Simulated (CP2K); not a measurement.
GeSe

```xyz
8
Lattice="3.9718 2.2931 -3.2429 0.0000 4.5862 3.2429 3.9718 -2.2931 3.2429" Properties=species:S:1:pos:R:3 pbc="T T T"
Se    0.0000    2.2931    1.6215
Se    1.9859   -1.1465    1.6215
Se    1.9859    1.1465   -1.6215
Se    3.9718    2.2931    1.6215
Ge    0.0000    0.0000    0.0000
Ge    1.9859    1.1465    3.2429
Ge    1.9859    3.4396    0.0000
Ge    3.9718    0.0000    0.0000
```

Space group Fm-3m; a structure from a database of computed crystals, not necessarily the ambient phase; computed pressure about 3 GPa in this cell.

These are results of CP2K 2026.2, Kohn-Sham DFT of a periodic cell, RPBE, GTH-PBE with UZH-TZVP basis, not measurements.

> What can the converged valence pseudo-density and electron localisation function tell about the bonding?

Ge–Se (2.81 Å): ρ is about 0.27 e/Å³ halfway; the ELF is about 0.50 at the midpoint.

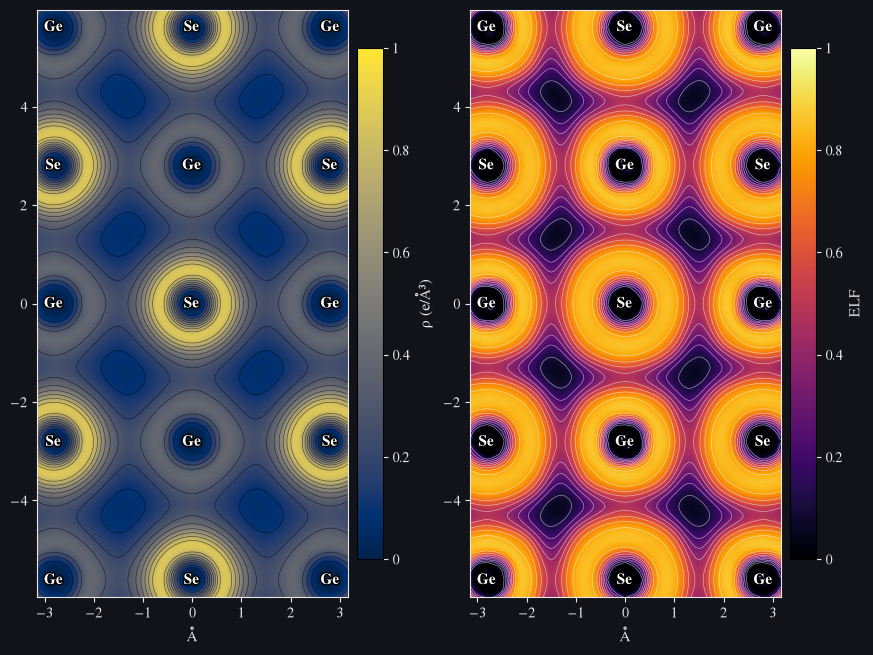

Computed valence pseudo-density and electron localisation function on the (100) plane of the conventional cell, in this order. 

The density is the valence pseudo-density of a pseudopotential calculation; it isn't the true density close to the nuclei.

Cost: the RPBE single point behind this (2 atoms in its input) took 13 s on one thread of Arm Neoverse V2. Command: `OMP_NUM_THREADS=1 cp2k.psmp -i gese_scf.inp -o gese_scf.out`. The host was shared with other jobs.
